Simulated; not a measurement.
NaLi$_{8}$Cl$_{8}$: several calculations on one system

Part 1: Relaxation

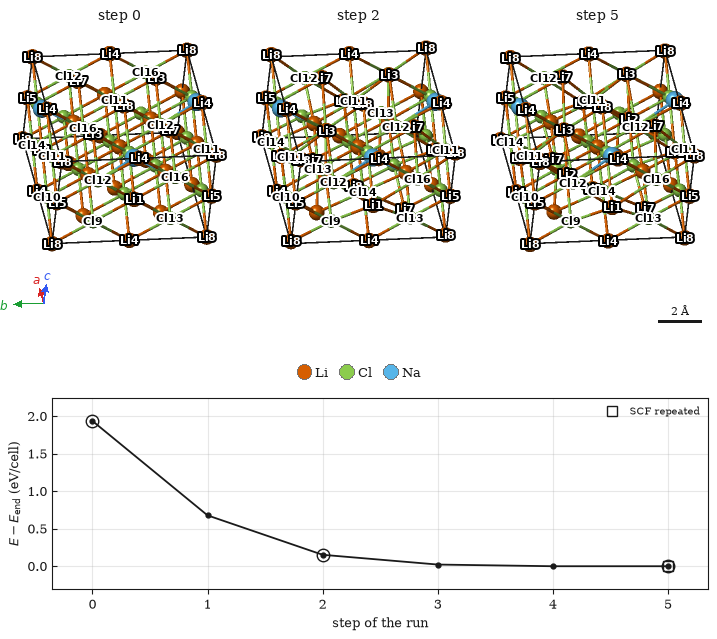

Frames of a relaxation of a defect cell of composition NaLi8Cl8 (cell charge +1), marked on the history of the run. Style: ball-and-stick. Shown: the conventional cell (2 times the calculation's cell) (origin shifted), from a free direction. Lengths and directions refer to the drawn axes.

Case: Na interstitial, charge +1, atoms relaxed.

Method: DFT PBE, scalar-relativistic, plane waves, PAW.

Input file:
```yaml
crystal:
  lattice:
    - [0.0, 5.1489337285, -5.1489337285]
    - [5.1489337285, 5.1489337285, 0.0]
    - [5.1489337285, 0.0, -5.1489337285]
  atoms:
    - { symbol: Li, position: [0.5, 0.5, 0.0] }
    - { symbol: Li, position: [0.5, 0.0, 0.0] }
    - { symbol: Li, position: [1.0, 0.5, 0.0] }
    - { symbol: Li, position: [1.0, 0.0, 0.0] }
    - { symbol: Li, position: [0.5, 0.5, 0.5] }
    - { symbol: Li, position: [0.5, 0.0, 0.5] }
    - { symbol: Li, position: [1.0, 0.5, 0.5] }
    - { symbol: Li, position: [1.0, 0.0, 0.5] }
    - { symbol: Cl, position: [0.25, 0.75, 0.25] }
    - { symbol: Cl, position: [0.25, 0.25, 0.25] }
    - { symbol: Cl, position: [0.75, 0.75, 0.25] }
    - { symbol: Cl, position: [0.75, 0.25, 0.25] }
    - { symbol: Cl, position: [0.25, 0.75, 0.75] }
    - { symbol: Cl, position: [0.25, 0.25, 0.75] }
    - { symbol: Cl, position: [0.75, 0.75, 0.75] }
    - { symbol: Cl, position: [0.75, 0.25, 0.75] }
    - { symbol: Na, position: [0.8586833415, 0.3726601016, 0.8873706742] }
total_charge: 1
basis:
  ecutwfc: 420
  xc_grid: 2
kpoints:
  mp_grid: { grid: [2, 2, 2], shift: [0.0, 0.0, 0.0] }
hamiltonian:
  xc: pbe
scf:
  occupations: { method: gaussian, width: 0.02 }
output:
  forces: true
  stress: false
  eigenvalues: true
relax:
  adjacent_minimum: "off"
  f_tol: 0.02
  max_steps: 60
```

Launched with:
```bash
dft run input.yaml --threads 4 --pin off --max-ram 8192MiB --backend cpu --events-out ev --progress --plain --runs-dir out
```

Q: Describe the path.

A: The largest move is that of Li1, 0.41 Å along [−1 0 −3]. By element the largest moves are Li 0.41 Å, Cl 0.18 Å, Na 0.09 Å. The lattice vectors keep their values. Near-neighbour distances that change, for instance: Li1–Na17 2.133 → 2.621 Å, Li4–Na17 2.218 → 2.627 Å, Li3–Na17 2.269 → 2.629 Å, Li1–Cl12 2.574 → 2.921 Å. Bond angles that change, for instance: Li1–Cl9–Li4 90.0° → 77.8°, Cl9–Li4–Cl11 90.0° → 100.6°, Cl9–Li7–Cl11 90.0° → 100.5°. The energy falls by 1.936 eV per cell of the calculation in 4 accepted moves (5 points after the start). The largest force component goes from 1.7 to 0.018 eV/Å. 1 step only repeated the SCF at the same geometry. From step 0 to 2: Li atoms move most (0.31 Å), energy −1.784 eV per cell of the calculation. From step 2 to 5: Li8 moves most (0.15 Å), energy −0.152 eV per cell of the calculation.

```tsv
step	E − E(0), meV/atom	largest force component, eV/Å	note
0	0.00	1.6633	
1	-74.02	0.6765	
2	-104.93	0.2470	
3	-112.58	0.1022	
4	-113.89	0.0180	
5	-113.89	0.0179	same geometry, SCF repeated
```

Limits of the set-up: the periodic images lie only 7.3 Å apart, so the values are limited by the cell's size; the cell is charged, on a uniform background, and energies carry no finite-size correction.

Part 2: Relaxation

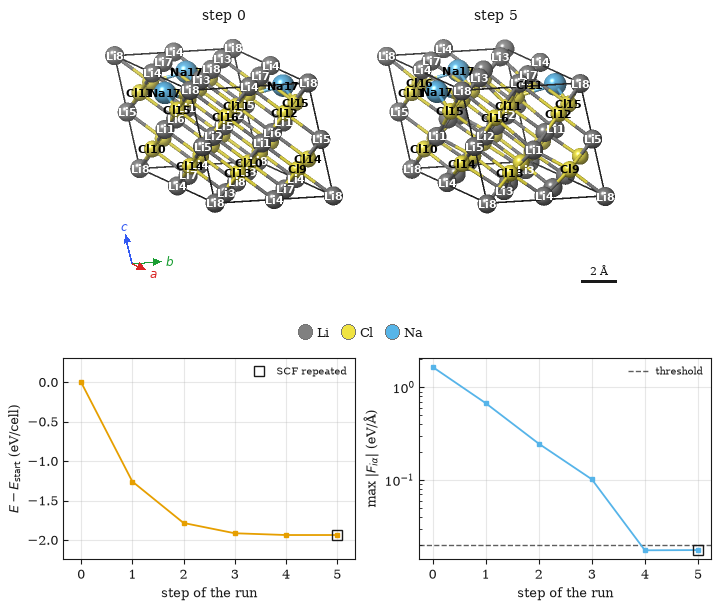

First and last geometry of a relaxation of a defect cell of composition NaLi8Cl8 (cell charge +1), with the history of the run. The picture is a ball-and-stick view of the conventional cell (2 times the calculation's cell) (origin shifted), seen slightly off an axis. Lengths and directions refer to the drawn axes.

Theory: DFT PBE, scalar-relativistic, plane waves, PAW; settings changed.

Input file:
```yaml
crystal:
  lattice:
    - [0.0, 5.1489337285, -5.1489337285]
    - [5.1489337285, 5.1489337285, 0.0]
    - [5.1489337285, 0.0, -5.1489337285]
  atoms:
    - { symbol: Li, position: [0.5, 0.5, 0.0] }
    - { symbol: Li, position: [0.5, 0.0, 0.0] }
    - { symbol: Li, position: [1.0, 0.5, 0.0] }
    - { symbol: Li, position: [1.0, 0.0, 0.0] }
    - { symbol: Li, position: [0.5, 0.5, 0.5] }
    - { symbol: Li, position: [0.5, 0.0, 0.5] }
    - { symbol: Li, position: [1.0, 0.5, 0.5] }
    - { symbol: Li, position: [1.0, 0.0, 0.5] }
    - { symbol: Cl, position: [0.25, 0.75, 0.25] }
    - { symbol: Cl, position: [0.25, 0.25, 0.25] }
    - { symbol: Cl, position: [0.75, 0.75, 0.25] }
    - { symbol: Cl, position: [0.75, 0.25, 0.25] }
    - { symbol: Cl, position: [0.25, 0.75, 0.75] }
    - { symbol: Cl, position: [0.25, 0.25, 0.75] }
    - { symbol: Cl, position: [0.75, 0.75, 0.75] }
    - { symbol: Cl, position: [0.75, 0.25, 0.75] }
    - { symbol: Na, position: [0.8586833415, 0.3726601016, 0.8873706742] }
total_charge: 1
basis:
  ecutwfc: 420
  xc_grid: 2
  ecutrho_ratio: 12
kpoints:
  mp_grid: { grid: [2, 2, 2], shift: [0.0, 0.0, 0.0] }
hamiltonian:
  xc: pbe
scf:
  occupations: { method: gaussian, width: 0.02 }
  mixing: { algorithm: broyden, beta: 0.1 }
output:
  forces: true
  eigenvalues: true
relax:
  adjacent_minimum: "off"
  f_tol: 0.02
  max_steps: 60
```

Command:
```bash
dft run input.yaml --threads 4 --pin off --max-ram 8192MiB --backend cpu --events-out ev --progress --plain --runs-dir out
```

Question: Read the history and describe the run.

Answer: It converged. Over 4 accepted moves (5 points after the start) the energy falls by 1.936 eV per cell of the calculation. The largest force component goes from 1.7 to 0.018 eV/Å. 1 step only repeated the SCF at the same geometry. The atom that moves furthest is Li1 (0.41 Å along [−1 0 −3]). By element the largest moves are Li 0.41 Å, Cl 0.18 Å, Na 0.09 Å. The cell doesn't change. Among the contacts that change: Li1–Na17 2.133 → 2.621 Å, Li4–Na17 2.218 → 2.627 Å, Li3–Na17 2.269 → 2.629 Å, Li1–Cl12 2.574 → 2.922 Å. Bond angles that change, for instance: Li1–Cl9–Li4 90.0° → 77.8°, Cl9–Li4–Cl11 90.0° → 100.6°, Cl9–Li7–Cl11 90.0° → 100.5°. The run took 18 s on 4 threads of Arm Neoverse V2, on a shared host, peak memory 1.2 GiB.

Limits of the set-up: the periodic images lie only 7.3 Å apart, so the values are limited by the cell's size; the cell is charged, on a uniform background, and energies carry no finite-size correction.

Part 3: Path

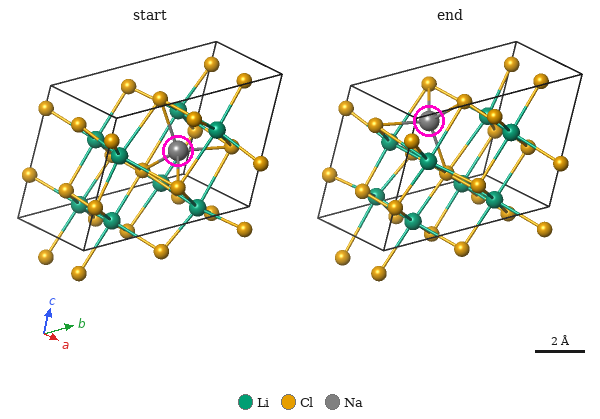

The two relaxed end points of a path for a defect cell of composition NaLi$_{8}$Cl$_{8}$ (cell charge +1) (17 atoms in the cell). Style: ball-and-stick. Shown: the reduced simulation cell (origin moved), slightly off an axis. The moving atom is ringed, with any periodic copies. Lengths and directions refer to the drawn axes. Bonds to atoms that aren't drawn are left out.

All numbers below come from DFT PBE, scalar-relativistic, plane waves, PAW.

Input
```yaml
crystal:
  lattice:
    - [0.0, 5.1489337285, -5.1489337285]
    - [5.1489337285, 5.1489337285, 0.0]
    - [5.1489337285, 0.0, -5.1489337285]
  atoms:
    - { symbol: Li, position: [0.4307011077, 0.522699758, 0.0219723533] }
    - { symbol: Li, position: [0.501310994, 0.0014220147, -0.00654008] }
    - { symbol: Li, position: [1.0219809631, 0.521346823, 0.0210212769] }
    - { symbol: Li, position: [1.0225207812, -0.0676590791, 0.0212939089] }
    - { symbol: Li, position: [0.5012627618, 0.4933186841, 0.5015133529] }
    - { symbol: Li, position: [0.50130388, 0.0014512619, 0.5014424792] }
    - { symbol: Li, position: [1.0216804703, 0.5211201738, 0.4338559293] }
    - { symbol: Li, position: [0.9931767224, 0.0013770439, 0.5015531091] }
    - { symbol: Cl, position: [0.2499728119, 0.7499357843, 0.2501211773] }
    - { symbol: Cl, position: [0.2499384681, 0.2479676819, 0.2498788227] }
    - { symbol: Cl, position: [0.7486654746, 0.7496828052, 0.2496319826] }
    - { symbol: Cl, position: [0.7390680451, 0.2393149783, 0.2798780006] }
    - { symbol: Cl, position: [0.2500271881, 0.7500642157, 0.7473208284] }
    - { symbol: Cl, position: [0.2760602938, 0.2403374422, 0.7406478744] }
    - { symbol: Cl, position: [0.7394178021, 0.7781406484, 0.7400406598] }
    - { symbol: Cl, position: [0.7392207323, 0.2395522083, 0.7396195796] }
    - { symbol: Na, position: [0.8715845864, 0.374160945, 0.8763546887] }
total_charge: 1
basis:
  ecutwfc: 420
  xc_grid: 2
kpoints:
  mp_grid: { grid: [2, 2, 2], shift: [0.0, 0.0, 0.0] }
hamiltonian:
  xc: pbe
scf:
  occupations: { method: gaussian, width: 0.02 }
output:
  forces: true
neb:
  images: 5
  f_tol: 0.05
  max_iterations: 70
  order_check: false
  final_atoms:
    - { symbol: Li, position: [0.477300242, 0.5692988923, -0.024626781] }
    - { symbol: Li, position: [0.4788798262, -0.0216804703, -0.0233434266] }
    - { symbol: Li, position: [0.9985487381, 0.49869612, 0.0041976211] }
    - { symbol: Li, position: [1.0676590791, -0.0225207812, -0.023844389] }
    - { symbol: Li, position: [0.5066813159, 0.4987372382, 0.4960947987] }
    - { symbol: Li, position: [0.478653177, -0.0219809631, 0.5643490629] }
    - { symbol: Li, position: [0.9985779853, 0.498689006, 0.4961929287] }
    - { symbol: Li, position: [0.9986229561, 0.0068232776, 0.4961068755] }
    - { symbol: Cl, position: [0.2500642157, 0.7500271881, 0.2500297735] }
    - { symbol: Cl, position: [0.2218593516, 0.2605821979, 0.2575991103] }
    - { symbol: Cl, position: [0.7596625578, 0.7239397062, 0.2570456104] }
    - { symbol: Cl, position: [0.7606850217, 0.2609319549, 0.258261024] }
    - { symbol: Cl, position: [0.2499357843, 0.7499728119, 0.7474122322] }
    - { symbol: Cl, position: [0.2503171948, 0.2513345254, 0.7479802624] }
    - { symbol: Cl, position: [0.7520323181, 0.7500615319, 0.7477849726] }
    - { symbol: Cl, position: [0.7604477917, 0.2607792677, 0.7183925202] }
    - { symbol: Na, position: [0.625839055, 0.1284154136, 1.1221002201] }
```

Launched with:
```bash
dft run input.yaml --threads 4 --pin off --max-ram 8192MiB --backend cpu --events-out ev --progress --plain --runs-dir out
```

**Predict the minimum-energy path and its barrier.**

The barrier is about 0.36 eV in both directions, with image 3 at the top; the ends have the same energy. The Na atom travels furthest, 2.53 Å from end to end, along [−1 −1 1], on a straight line. At the highest image its nearest neighbour (Cl) is 2.26 Å away, against 2.40 Å at the start, and the surrounding atoms stand up to 0.35 Å off the mean of their end positions. The band converged in 5 iterations, with a climbing image at the top.

Energies of the converged images:

```
image  path (Å)  E (eV)
    0      0.00   0.000
    1      0.59   0.052
    2      1.17   0.213
    3      1.76   0.364
    4      2.35   0.213
    5      2.93   0.052
    6      3.52   0.000
```

The geometry at the top of the path:

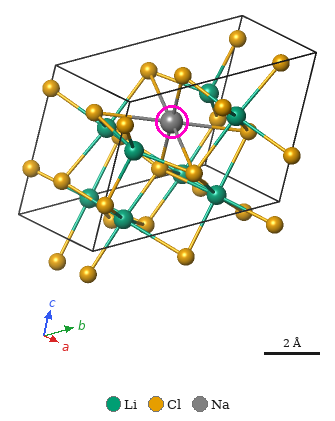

Limits of the set-up: the periodic images lie only 7.3 Å apart, so the values are limited by the cell's size; the cell is charged, on a uniform background, and energies carry no finite-size correction.

The run took 56 s on 4 threads of Arm Neoverse V2, with other jobs on the host, peak memory 1.3 GiB.
